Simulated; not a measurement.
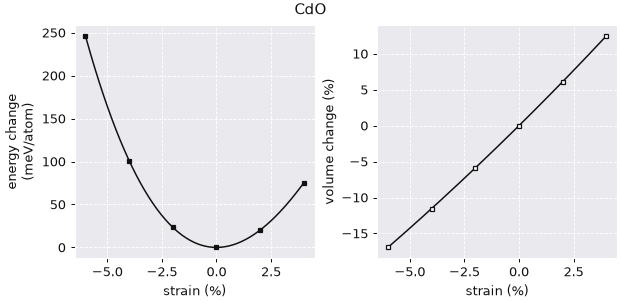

The plot gives the computed energy change and volume change against strain for CdO, space group Fm-3m (No. 225).

Cell as given: a = 3.328 Å, b = 3.328 Å, c = 4.706 Å, α = 90.00°, β = 90.00°, γ = 90.00°; 4 atoms.

Method: energy, stress and cell of a relaxed crystal along a series of strains, atoms and what the cell freedom names relaxed within the symmetry; plane waves with PAW datasets, Γ-centred k mesh; energies extrapolated to zero smearing. Level: r2SCAN, no spin polarisation.

- wave cutoff: 500 eV
- k mesh: 16×16×12
- occupations: Gaussian
- smearing width: 0.1 eV
- strain kind: isotropic
- cell freedom: cell held, all vectors scaled

Tabulate the plotted points.

| strain (%) | energy change (meV/atom) | volume change (%) |
| --- | --- | --- |
| −6 | 246 | −16.94 |
| −4 | 101 | −11.53 |
| −2 | 23 | −5.88 |
| 0 | 0 | 0.00 |
| 2 | 20 | 6.12 |
| 4 | 75 | 12.49 |

Limits of the calculation: a crossing between the sampled k points may be missed.

Cost: 6 timed runs behind this (r2SCAN single point; inputs of 4 atoms) needed 81 s to 2.2 min of wall time each (median 1.7 min), on one thread of Arm Neoverse N1. The hosts were shared with other jobs. The program was a development build.
